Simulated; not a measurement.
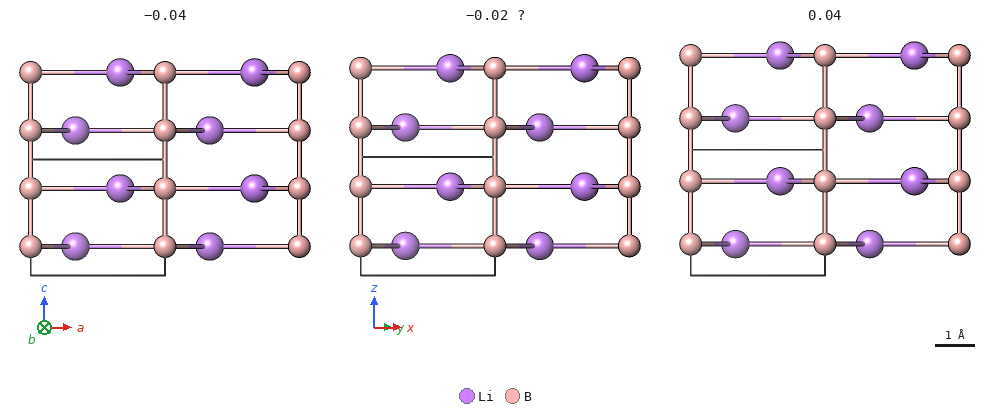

A crystal of LiB (P6_3/mmc): the cell is strained along z alone, with the atoms kept at their fractional coordinates. x, y and z are the Cartesian axes of the input. Style: ball-and-stick. Shown: the cell of the calculation, repeated 2 × 2 × 2 with one cell outlined, along the b axis.

All numbers below come from an electronic-structure code, DFT PBEsol, scalar-relativistic, plane waves, PAW. Set-up: plane-wave cutoff 420 eV; k-point mesh 12 × 12 × 16; occupations gaussian; smearing width 0.15 eV; no spin polarisation. Energies (free energies at the smearing named) are counted from the relaxed crystal.

```json
{"strain": "−0.040", "ΔE (meV/atom)": "33.0"}
{"strain": "−0.030", "ΔE (meV/atom)": "18.1"}
{"strain": "−0.020", "ΔE (meV/atom)": "?"}
{"strain": "−0.010", "ΔE (meV/atom)": "1.9"}
{"strain": "0.000", "ΔE (meV/atom)": "0.0"}
{"strain": "0.010", "ΔE (meV/atom)": "1.9"}
{"strain": "0.020", "ΔE (meV/atom)": "7.3"}
{"strain": "0.030", "ΔE (meV/atom)": "16.1"}
{"strain": "0.035", "ΔE (meV/atom)": "21.6"}
{"strain": "0.040", "ΔE (meV/atom)": "27.9"}
```

> Fill in the missing row.

A straight line between the two neighbours gives 10.0 meV/atom. A cubic through the four nearest rows (−0.040, −0.030, −0.010, 0.000) gives, with Lagrange weights, (−0.1667)(33.0) + (0.6667)(18.1) + (0.6667)(1.9) + (−0.1667)(0.0) = 7.8 meV/atom. The calculation gives 7.8 meV/atom, so the cubic is right to the digits shown and the straight line 2.2 meV/atom too high, as the curve bends upwards here.

The whole profile:

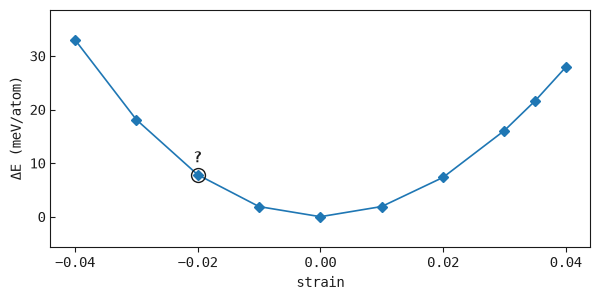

Timing: 10 of the runs behind this (PBEsol single point; inputs of 4 atoms) took 4 to 5.7 s of wall time each (median 4.4 s), on one thread of Arm Neoverse V1. Launch command: `dft run input.yaml --threads 1 --pin off --max-ram 2560MiB --backend cpu --events-out ev --progress --plain --runs-dir out`. The hosts were shared, and the program was a development build.
